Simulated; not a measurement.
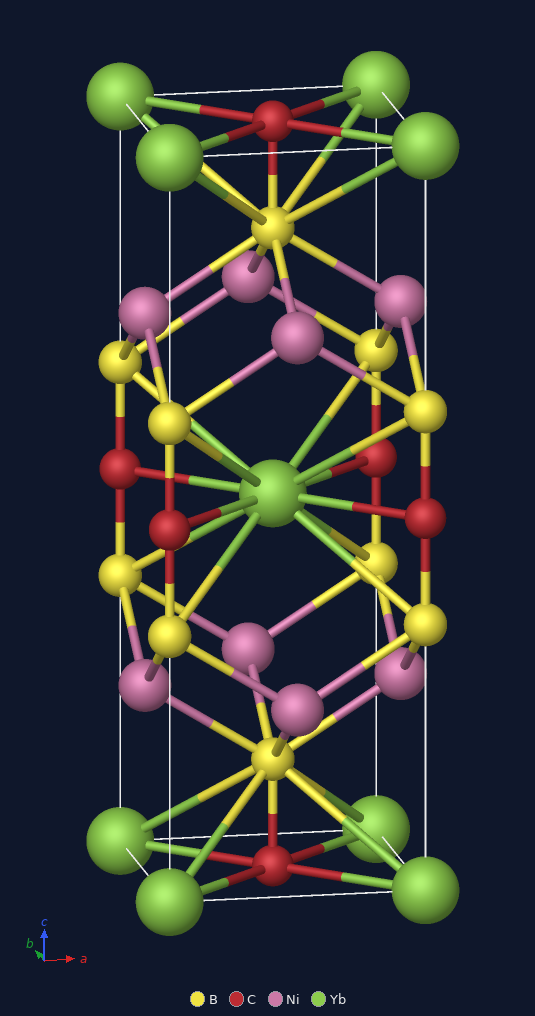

Drawn in the ball-and-stick manner and seen slightly off an axis. The box is the conventional unit cell; atoms on or close to its faces, edges and corners are drawn wherever they repeat.

YbNi₂B₂C, space group I4/mmm (No. 139), a = 3.527 Å, b = 3.527 Å, c = 10.377 Å, α = 90.00°, β = 90.00°, γ = 90.00°. The structure comes from a structure listed in the Materials Project. Earlier steps of the study, as a rule a relaxation of our own, may have changed the cell and positions, so they can lie some per cent off the listed ones. It went into a calculation with the program.

This one geometry was computed with an electronic-structure code (DFT, plane waves, PAW) at four levels of theory: LDA, r2SCAN, PBEsol and PBE with spin-orbit coupling.

Question: Which level gives the highest pressure at this volume, and what does that say about its equilibrium volume?

Answer: Highest: PBE with spin-orbit coupling (-0.3 GPa), which points to the largest equilibrium volume. Lowest, with the smallest volume: LDA (-11.6 GPa). Levels within 0.5 GPa of each other can't be told apart.

Question: How does the band gap change with the level of theory?

Answer: All levels give a metal.

Question: Collect the results in a table.

Answer:
| level | cutoff (eV) | k-mesh of the run's cell | gap (eV) | pressure (GPa) | absolute moment (μB/atom) |
| --- | --- | --- | --- | --- | --- |
| LDA | 420 | 12×12×12 | metal | -11.6 | 0.00 |
| r2SCAN | 500 | 12×12×12 | metal | -3.5 | 0.00 |
| PBEsol | 420 | 12×12×12 | metal | -6.2 | 0.00 |
| PBE with spin-orbit coupling | 420 | 12×12×12 | metal | -0.3 | 0.00 |

Gaps are taken on the k-mesh, the band path or extra points of each run.

Wall times with 6 atoms in the input: LDA single point, 29 s; PBEsol single point, 36 s; r2SCAN single point, 2.4 min; PBE single point with spin-orbit coupling, 7.1 min. They ran on 4 threads of Arm Neoverse V1. Launch command: `dft run input.yaml --threads 4 --pin off --max-ram 7168MiB --backend cpu --events-out ev --progress --plain --runs-dir out`. The times give a sense of scale, and aren't a controlled comparison. The hosts were shared, and the program was a development build.
